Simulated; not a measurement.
Ti3AlC

Input

```
crystal:
  lattice:
    - [4.16993733, 0.0, 0.0]
    - [0.0, 4.16993733, 0.0]
    - [0.0, 0.0, 4.16993733]
  atoms:
    - { symbol: Ti, position: [0.5, 0.5, 0.0] }
    - { symbol: Ti, position: [0.5, 0.0, 0.5] }
    - { symbol: Ti, position: [0.0, 0.5, 0.5] }
    - { symbol: Al, position: [0.0, 0.0, 0.0] }
    - { symbol: C, position: [0.5, 0.5, 0.5] }
basis:
  ecutwfc: 420
kpoints:
  mp_grid: { grid: [8, 8, 8] }
hamiltonian:
  xc: pbe
scf:
  occupations: { method: gaussian, width: 0.1 }
output:
  forces: true
  stress: true
  eigenvalues: true
  populations: true
  write_density: true
  write_potential: true
  elf: true
  volumetric_format: npy
```

Command:

```sh
dft run input.yaml --threads 1 --pin off --max-ram 2560MiB --backend cpu --events-out ev --progress --plain --runs-dir out
```

Below, planes, directions and counts refer to the conventional cell (a = 4.17 Å, b = 4.17 Å, c = 4.17 Å, α = 90.00°, β = 90.00°, γ = 90.00°).

Space group Pm-3m; a cell that goes back to a database of computed crystals (as listed there, or changed since), not necessarily the ambient phase; computed without spin polarisation.

These are results of DFT PBE, scalar-relativistic, plane waves, PAW, not measurements.

Predict the valence pseudo-density and electron localisation function between the atoms.

Answer. Ti–C (2.08 Å): ρ is about 0.56 e/Å³ halfway; the ELF peaks at about 0.75 in the valence shell of C, 0.7 Å from its nucleus, and is about 0.20 at the midpoint.
Ti–Al (2.95 Å): ρ is about 0.18 e/Å³ halfway; the ELF is about 0.40 at the midpoint.

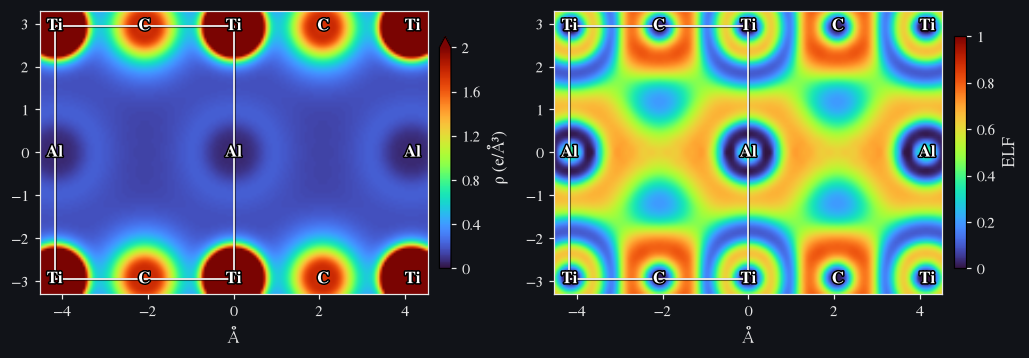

Computed valence pseudo-density and electron localisation function on the (011̄) plane of the conventional cell, in this order. 

Core electrons are frozen (PAW), and the valence fields are smoothed inside the atomic spheres.

Cost: the PBE single point behind this (5 atoms in its input) took 2.7 s of wall time on one thread of Intel Xeon 6975P-C (Granite Rapids), with a peak memory of 0.42 GiB. The host was shared with other jobs. The program was a development build.
